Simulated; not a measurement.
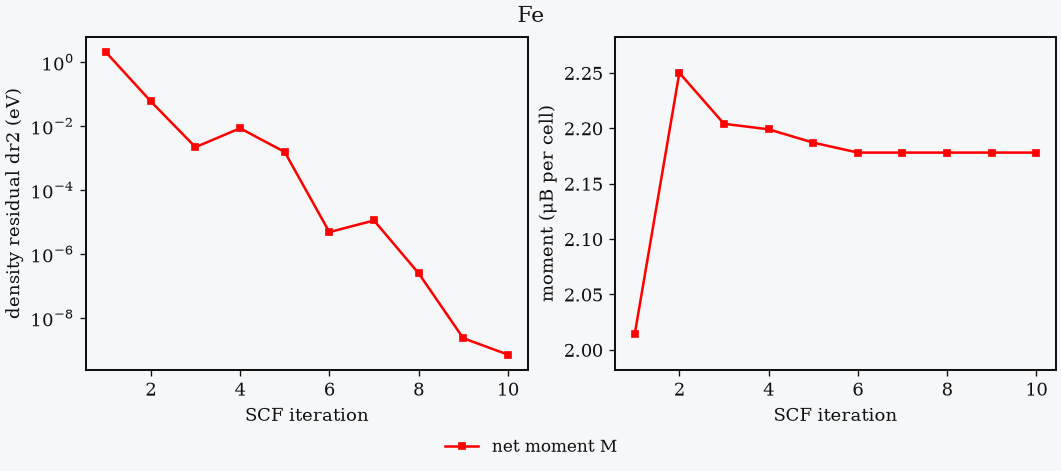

The plot shows the SCF iterations of a calculation: density residual dr2, magnetic moments. dr2 is the charge part; the magnetisation has a residual of its own.

Fe (Fmmm, 1 atom in the cell); the program, DFT, LDA, PAW with the program's default frozen-core files, scalar-relativistic; cutoff 420 eV, 16×16×16 k-mesh, Fermi–Dirac smearing of 0.05 eV, collinear spins.

Q: How did this run end?

A: The run converged; it took 10 iterations. The residual falls unevenly and jumps up by a factor of two or more twice on the way down.

Q: Read the residual at the first and at the last step drawn.

A: It starts near 2 and ends near 7 × 10⁻¹⁰ eV.

Q: What happens to the magnetisation?

A: The net moment goes from 2.0 to 2.2 μB per cell.

Timing: the run behind this needed 24 s of wall time on one thread of Intel Xeon Platinum 8488C (Sapphire Rapids), with a peak memory of 0.53 GiB. The host was shared, and the program was a development build.
